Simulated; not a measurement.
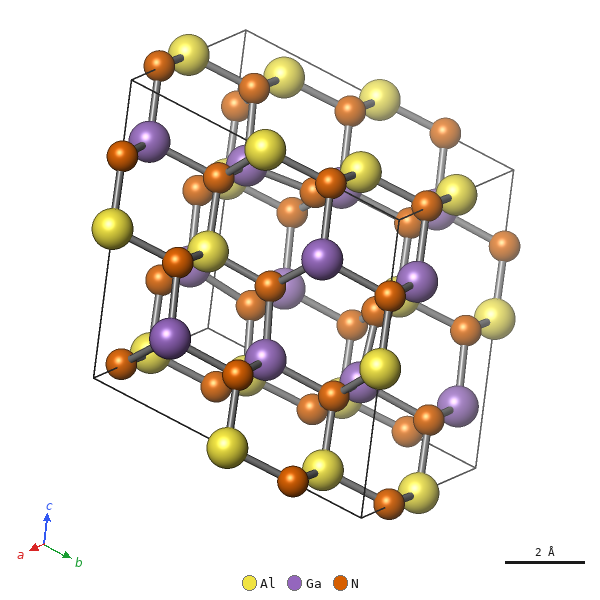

An orthographic ball-and-stick view of the structure, slightly off an axis. The supercell is drawn as a box. The host is AlGaN2, in a cell of 32 sites, and the cell carries a charge of -2.

**What defect is present?**

An aluminium vacancy. Around the empty site lie four N at about 2.1 Å.

Method used: unnamed code, DFT PBE, scalar-relativistic, plane waves, PAW. It ran with plane waves up to 420 eV, k-points on a 2×2×2 grid, Gaussian smearing of 0.01 eV, collinear spins.

**Is the defect magnetic?**

Yes, 1.0 μB in the cell.

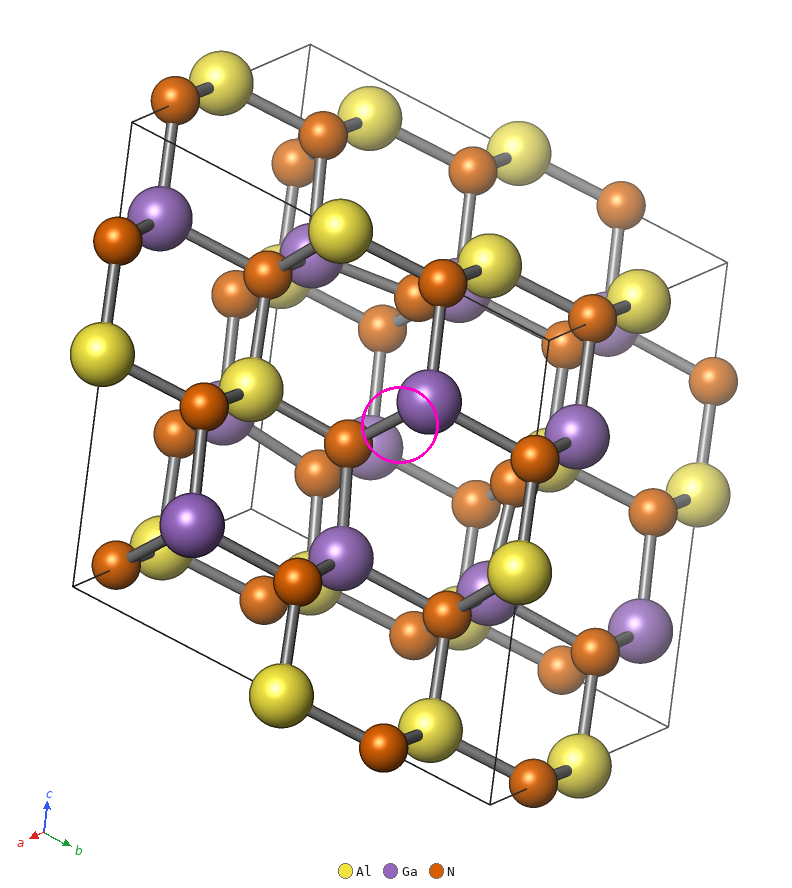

The same cell with a ring at the defect's site.

The atoms were relaxed in the host's cell with DFT PBE, scalar-relativistic, plane waves, PAW.

The PBE relaxation behind this (31 atoms in its input) needed 78 s of wall time on 4 threads of Intel Xeon at 2.5 GHz (Skylake/Cascade Lake), with a peak memory of 1.3 GiB. The machine was shared, and the program was a development build.
